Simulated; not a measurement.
TiAl3

```cif
data_structure
_symmetry_space_group_name_H-M 'P 1'
_symmetry_Int_Tables_number 1
_cell_length_a 3.9797
_cell_length_b 3.9797
_cell_length_c 7.9595
_cell_angle_alpha 90.000
_cell_angle_beta 90.000
_cell_angle_gamma 90.000
_cell_volume 126.06
loop_
_atom_site_label
_atom_site_type_symbol
_atom_site_fract_x
_atom_site_fract_y
_atom_site_fract_z
_atom_site_occupancy
Ti1 Ti 0.00000 0.00000 0.50000 1
Ti2 Ti 0.00000 0.00000 0.00000 1
Al1 Al 0.50000 0.50000 0.00000 1
Al2 Al 0.50000 0.50000 0.50000 1
Al3 Al 0.50000 0.00000 0.25000 1
Al4 Al 0.50000 0.00000 0.75000 1
Al5 Al 0.00000 0.50000 0.25000 1
Al6 Al 0.00000 0.50000 0.75000 1
```

Space group Pm-3m; a cell that goes back to a database of computed crystals (as listed there, or changed since), not necessarily the ambient phase; computed without spin polarisation.

The calculation used an electronic-structure code, DFT PBE, scalar-relativistic, plane waves, PAW.

What can the converged valence pseudo-density and electron localisation function tell about the bonding?

Ti–Al (2.81 Å): ρ at the midpoint is about 0.21 e/Å³; the ELF is about 0.35 at the midpoint.

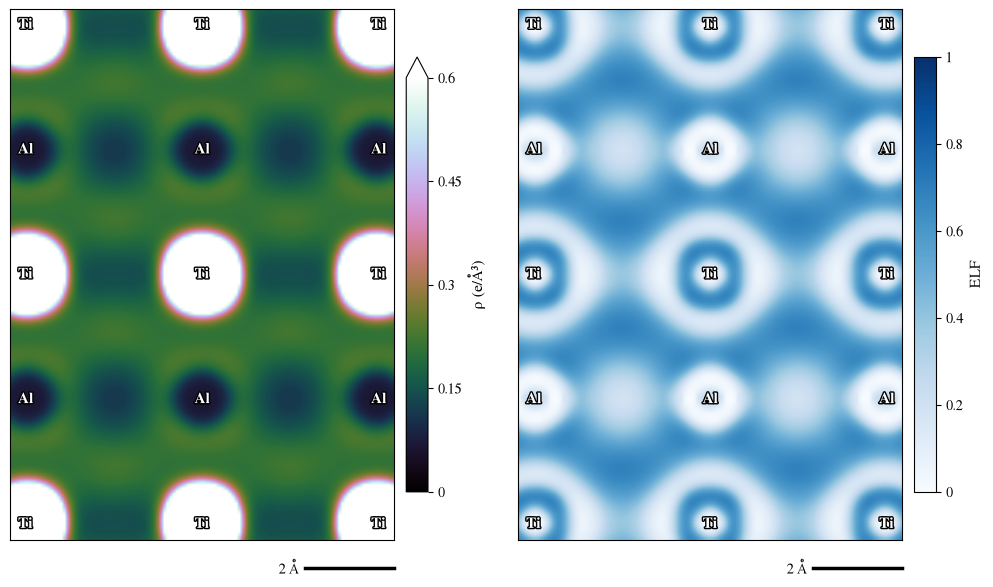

Computed valence pseudo-density and electron localisation function on the (11̄0) plane of the calculation cell, in this order. 

Core electrons are frozen (PAW), and the valence fields are smoothed inside the atomic spheres.

The PBE single point behind this (8 atoms in its input) took 4.9 s of wall time on 2 threads of Arm Neoverse V2, with a peak memory of 0.44 GiB. The command was `dft run input.yaml --threads 2 --pin off --max-ram 5120MiB --backend cpu --events-out ev --progress --plain --runs-dir out`. The host was shared, so the time is rough. The program was a development build.
